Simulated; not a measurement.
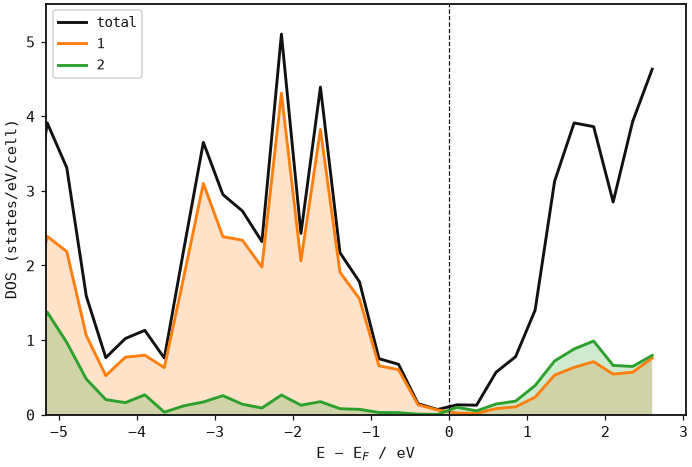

Density of states. Energies are counted from the Fermi level. The partial curves are projected on Löwdin-orthogonalised atomic shells; they sum to less than the total at higher energies, where shells without a projector contribute.

System: CaZn2As2, space group P-3m1 (No. 164), 5 atoms in the cell, a database entry, rescaled.

Level of theory: DFT with PBE, PAW plane waves, spin-orbit coupling, 7×7×4 k mesh, 420 eV cutoff, cold smearing of 0.043 eV.

### The numbered curves are projections. Which is which? The candidates: As, Zn.

1 is As; 2 is Zn.

### Is there a gap at the Fermi level, and how wide?

There is a gap; over the k points computed it is 0.28 eV.

Timing: the run behind this (5 atoms in its input) took 88 s (wall time) on 2 threads (processor not recorded). The program was a development build.
